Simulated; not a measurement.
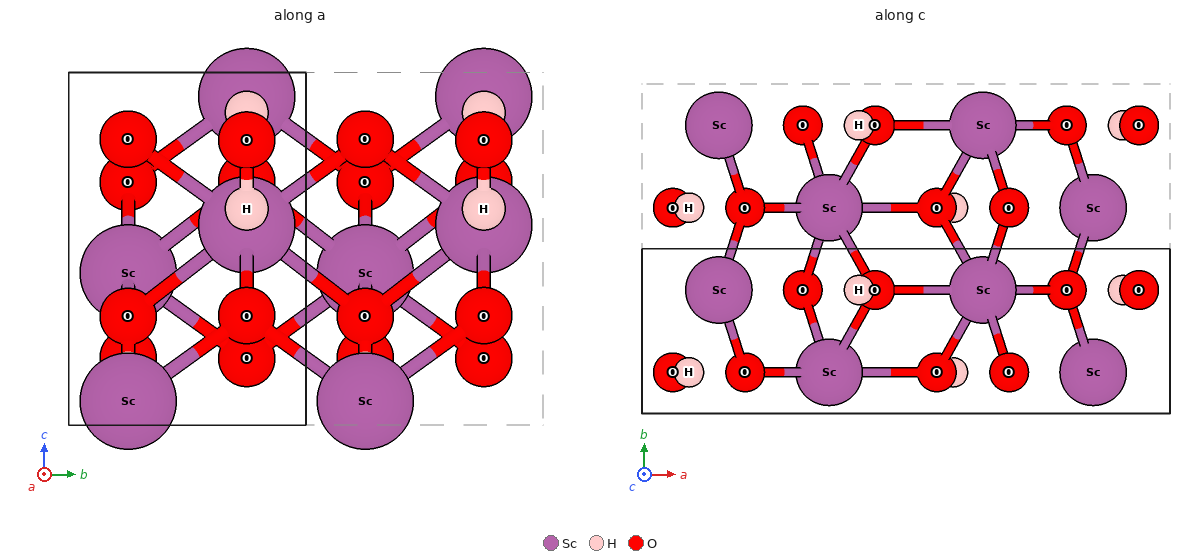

The crystal in a ball-and-stick representation, seen along the a axis and along the c axis. The solid box is one conventional unit cell, and 1×2×1 cells are shown.

ScHO2, space group Pnma (No. 62), a = 10.30 Å, b = 3.21 Å, c = 4.78 Å, α = 90.00°, β = 90.00°, γ = 90.00°.

Level of theory and settings: unnamed code, DFT, r2SCAN, plane waves, PAW, E_cut = 500 eV, a 2×8×6 sampling of the Brillouin zone, Fermi-Dirac smearing of 0.02 eV, no spin polarisation.

Q: What is the electronic character?

A: An insulator at this level, with a gap of 5.23 eV, indirect; the smallest direct gap is 5.26 eV.

Origin of the cell: a structure listed in the Materials Project. The geometry is the end of a relaxation with DFT, r2SCAN, plane waves, PAW.

Cost: the r2SCAN relaxation behind this (16 atoms in its input) took 25 s (wall time) on one NVIDIA H100 GPU, with 2 threads of AMD EPYC 7R13 (Zen 3). The host was shared with other jobs. The program was a development build.
